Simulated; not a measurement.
Al$_{4}$ZnGa$_{11}$N$_{16}$ (cell charge −1, with a compensating background) (cell with a defect)

Input file:

```
crystal:
  lattice:
    - [-4.467627936, 4.467627936, 4.467627936]
    - [4.467627936, -4.467627936, 4.467627936]
    - [4.467627936, 4.467627936, -4.467627936]
  atoms:
    - { symbol: Al, position: [0.4986649053, 0.0012136266, 0.5] }
    - { symbol: Al, position: [0.0012136266, 0.4986649053, 0.5] }
    - { symbol: Al, position: [0.0013350947, 0.0013350947, 0.0025487213] }
    - { symbol: Al, position: [0.4987863734, 0.4987863734, -0.0025487213] }
    - { symbol: Zn, position: [0.75, 0.75, 0.5] }
    - { symbol: Ga, position: [0.25, 0.25, 0.5] }
    - { symbol: Ga, position: [0.25, 0.75, 0.0] }
    - { symbol: Ga, position: [0.75, 0.25, 0.0] }
    - { symbol: Ga, position: [0.2517443326, 0.5010182645, 0.250037677] }
    - { symbol: Ga, position: [0.7490194124, -0.0010182645, 0.2507260681] }
    - { symbol: Ga, position: [0.7509805876, 0.5017066557, 0.749962323] }
    - { symbol: Ga, position: [0.2482556674, -0.0017066557, 0.7492739319] }
    - { symbol: Ga, position: [0.5017066557, 0.7509805876, 0.749962323] }
    - { symbol: Ga, position: [-0.0017066557, 0.2482556674, 0.7492739319] }
    - { symbol: Ga, position: [-0.0010182645, 0.7490194124, 0.2507260681] }
    - { symbol: Ga, position: [0.5010182645, 0.2517443326, 0.250037677] }
    - { symbol: "N", position: [0.4999154713, 0.4999154713, 0.753069541] }
    - { symbol: "N", position: [0.0062644558, 0.0062644558, 0.7636668107] }
    - { symbol: "N", position: [1.000029032, 0.4993601583, 0.2546819666] }
    - { symbol: "N", position: [0.4993601583, 1.000029032, 0.2546819666] }
    - { symbol: "N", position: [0.4937355442, 0.7574023549, 0.5] }
    - { symbol: "N", position: [1.0000845287, 0.2531540697, 0.5] }
    - { symbol: "N", position: [0.0006398417, 0.7553218083, 0.0006688737] }
    - { symbol: "N", position: [0.499970968, 0.2546529347, 0.9993311263] }
    - { symbol: "N", position: [0.7574023549, 0.4937355442, 0.5] }
    - { symbol: "N", position: [0.2531540697, 1.0000845287, 0.5] }
    - { symbol: "N", position: [0.2546529347, 0.499970968, 0.9993311263] }
    - { symbol: "N", position: [0.7553218083, 0.0006398417, 0.0006688737] }
    - { symbol: "N", position: [0.2468459303, 0.2468459303, 0.246930459] }
    - { symbol: "N", position: [0.7425976451, 0.7425976451, 0.2363331893] }
    - { symbol: "N", position: [0.7446781917, 0.2453470653, 0.7453180334] }
    - { symbol: "N", position: [0.2453470653, 0.7446781917, 0.7453180334] }
  host:
    lattice:
      - [4.467627936, 0.0, 0.0]
      - [0.0, 4.467627936, 0.0]
      - [0.0, 0.0, 4.467627936]
    atoms:
      - { symbol: Al, position: [0.0, 0.0, 0.0] }
      - { symbol: Ga, position: [0.5, 0.5, 0.0] }
      - { symbol: Ga, position: [0.5, 0.0, 0.5] }
      - { symbol: Ga, position: [0.0, 0.5, 0.5] }
      - { symbol: "N", position: [0.7550309208, 0.7550309208, 0.2449690792] }
      - { symbol: "N", position: [0.7550309208, 0.2449690792, 0.7550309208] }
      - { symbol: "N", position: [0.2449690792, 0.7550309208, 0.7550309208] }
      - { symbol: "N", position: [0.2449690792, 0.2449690792, 0.2449690792] }
total_charge: -1
basis:
  ecutwfc: 420
  xc_grid: 2
kpoints:
  mp_grid: { grid: [2, 2, 2], shift: [0.5, 0.5, 0.5] }
hamiltonian:
  xc: pbesol
scf:
  occupations: { method: gaussian, width: 0.01 }
output:
  forces: true
  stress: false
  eigenvalues: true
  charged_corrections:
    defect_position: [0.75, 0.75, 0.5]
    epsilon: [[9.9239, 0.0, 0.0], [0.0, 9.9239, 0.0], [0.0, 0.0, 9.9239]]
  write_density: true
  write_potential: true
  elf: true
  volumetric_format: npy
relax:
  adjacent_minimum: "off"
  f_tol: 0.025
  max_steps: 45
```

Launched as:

```sh
dft run input.yaml --threads 4 --pin off --max-ram 10240MiB --backend cpu --events-out ev --progress --plain --runs-dir out
```

The fields are those of the run's last geometry, not of the input's.

Method: DFT PBEsol, scalar-relativistic, plane waves, PAW.

The density is the valence pseudo-density of a PAW calculation; it isn't the true density close to the nuclei.

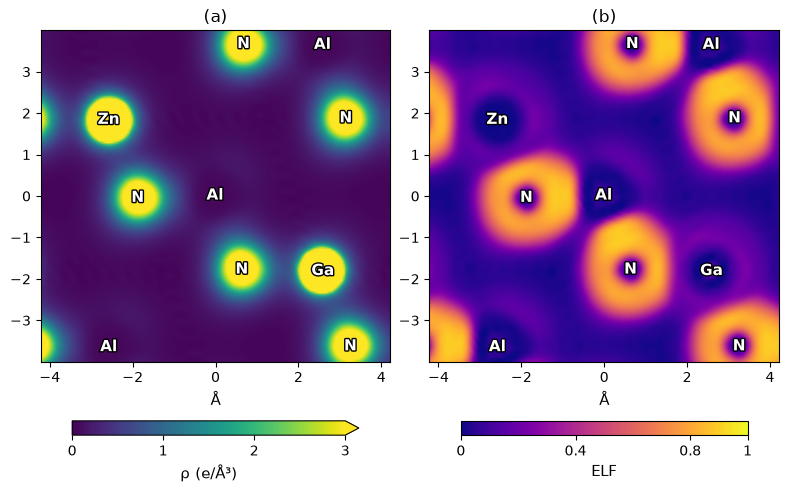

Figure 1. (a) valence charge density (pseudo); (b) electron localisation function on the (001) plane of the calculation cell.

### Interpret the plot.

The section cuts through Al, Zn, Ga and N sites.
Al–N (1.86 Å): the density is about 0.73 e/Å³ at the midpoint; the ELF peaks at about 0.90 between the atoms, as expected for a shared but strongly polarised pair.

Zn–N (2.01 Å): ρ at the midpoint is about 0.61 e/Å³; the ELF peaks at about 0.85 in the valence shell of N, 0.6 Å from its nucleus, and is about 0.35 at the midpoint.

Between the atoms the lowest density in this plane is 0.03 e/Å³.

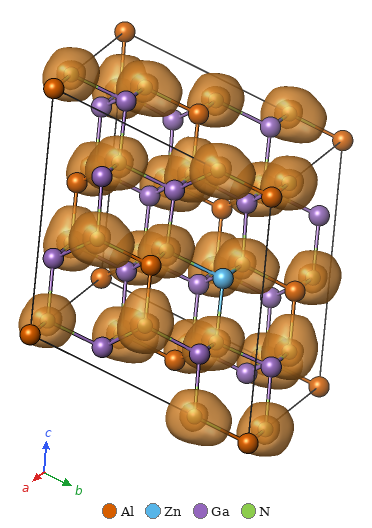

Figure 2. Isosurface of the electron localisation function at 0.7 (orange), seen slightly off an axis. Core shells and regions of very low density are left out. Sticks mark near contacts.

### Where are the electrons localised?

At this value the surface marks out 16 regions on N in which the atom's valence shell and bonds are merged, counted in one cell of 32 atoms. Any copies at cell faces, edges or corners count once. Along the contacts the grid gives the following. Ga–N (1.91 Å): the ELF peaks at about 0.85 in the valence shell of N, 0.6 Å from its nucleus, and is about 0.50 at the midpoint.

### Metal or insulator at this level of theory?

It is gapped, with a Kohn–Sham gap of 3.6 eV on the k-point mesh (the band edges may lie off the mesh, which would make the gap smaller).

Run time: the PBEsol relaxation behind this (32 atoms in its input) took 22 s on 4 threads of virtual AMD Turin (Zen 5), with a peak memory of 1.2 GiB. The machine was shared, and the program was a development build.
